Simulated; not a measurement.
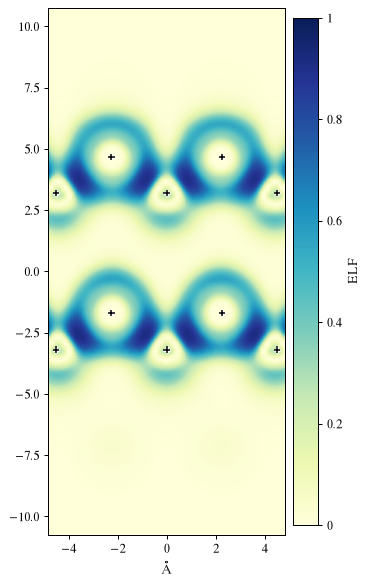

The ELF on a plane through atoms (crosses mark nuclei in the plane).

The calculation used an electronic-structure code, DFT r2SCAN, scalar-relativistic, plane waves, PAW.

Candidates:
A. NbAs, a = 5.81 Å, b = 5.81 Å, c = 5.81 Å, α = 90.00°, β = 90.00°, γ = 90.00°. Space group F-43m; started from the zinc blende prototype, which need not be the ambient phase; spin-polarised.
B. Al2In3Sb4 (slab), a = 4.50 Å, b = 4.50 Å, c = 27.72 Å, α = 90.00°, β = 90.00°, γ = 90.00°. Computed without spin polarisation.

### Which candidate gave the map?

Candidate B: Al2In3Sb4 on the (100) plane of the calculation cell, a cut from vacuum to vacuum, which holds Al and Sb. Al–Sb (2.70 Å): the ELF peaks at about 0.90 between the atoms.

Timing: of two timed runs behind this, the shorter took 77 s of wall time and the longer 3.9 min, on one thread of AMD EPYC 9R45 (Zen 5) or Intel Xeon Platinum 8259CL (Skylake/Cascade Lake). Shared hosts; development build.
